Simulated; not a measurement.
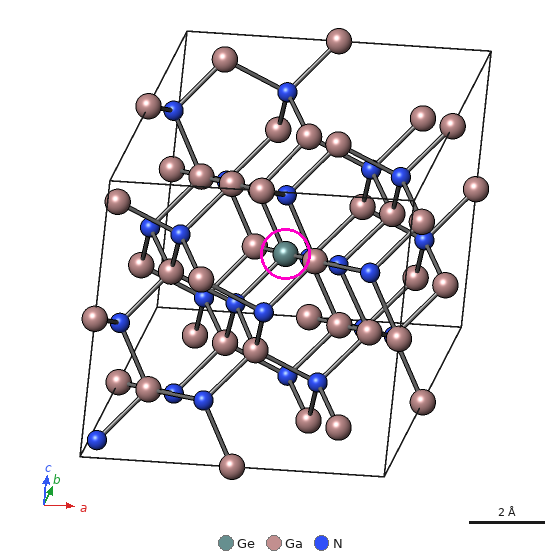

Crystal structure, ball-and-stick style, seen from a general direction. Atoms at the boundary of the supercell (the box) are drawn once for each face, edge or corner they touch. The host is GaN, in a cell of 48 sites, and the cell carries a charge of +1. A ring marks the defect's site.

### What imperfection does the supercell contain?

Germanium on a gallium site (a substitutional impurity). It is bonded to four N in a tetrahedral arrangement at about 1.9 Å.

The atoms were relaxed in the host's cell with DFT PBE, scalar-relativistic, plane waves, PAW.

Cost: the PBE relaxation behind this (48 atoms in its input) took 47 s of wall time on 4 threads (processor not recorded). The program was a development build.
